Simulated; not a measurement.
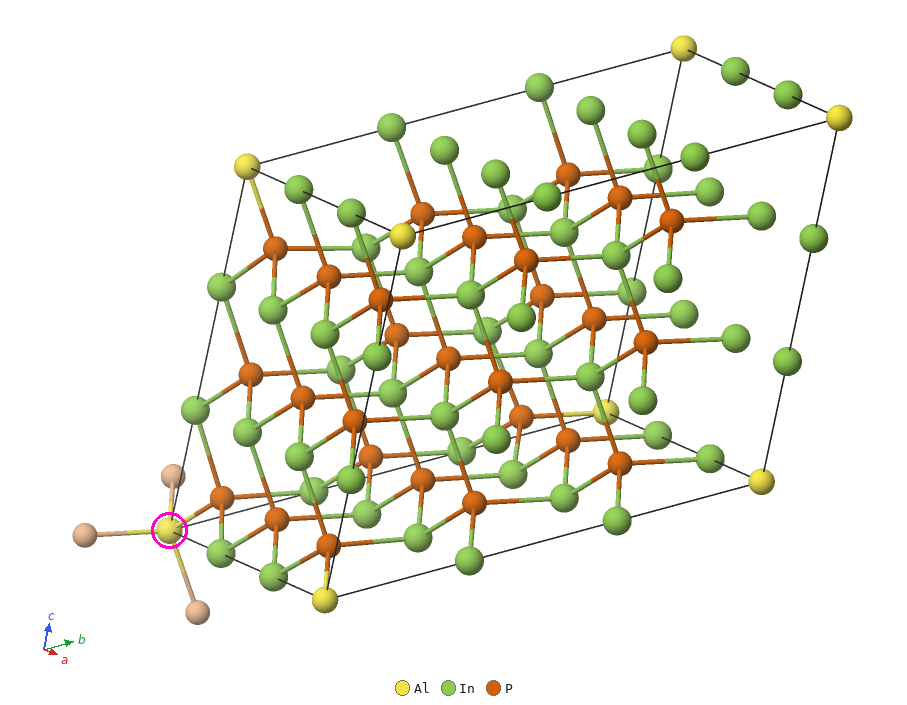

Shown here is a ball-and-stick view of the crystal, taken slightly off an axis. Lines trace the edges of the simulation cell. The neighbours of the ringed atom that lie outside the box are added in fainter colours.

Pairs joined by sticks: Al–P up to 2.96 Å, In–P up to 3.20 Å (cut-off distances).

The composition is AlIn26P27.

How many neighbours does In have, and of what kind?

Answer. Four P in a tetrahedral arrangement.

Identify the circled atom and its coordination.

Answer. It is the only aluminium atom in the cell, bonded to four P in a tetrahedral arrangement.

How do the bonded atoms link up through the crystal?

Answer. The bonds build a three-dimensional framework.

It goes back to a structure as deposited in the Crystallography Open Database, repeated into a supercell with a point defect put in. The atoms were relaxed in a fixed cell with DFT, PBE, plane-wave PAW, scalar-relativistic, frozen cores.

Cost: the run behind this (54 atoms in its input) took 2.6 min (wall time) on 4 threads of Intel Xeon 6975P-C (Granite Rapids), with a peak memory of 6.3 GiB. The host was shared, so the time is rough. The program was a development build.
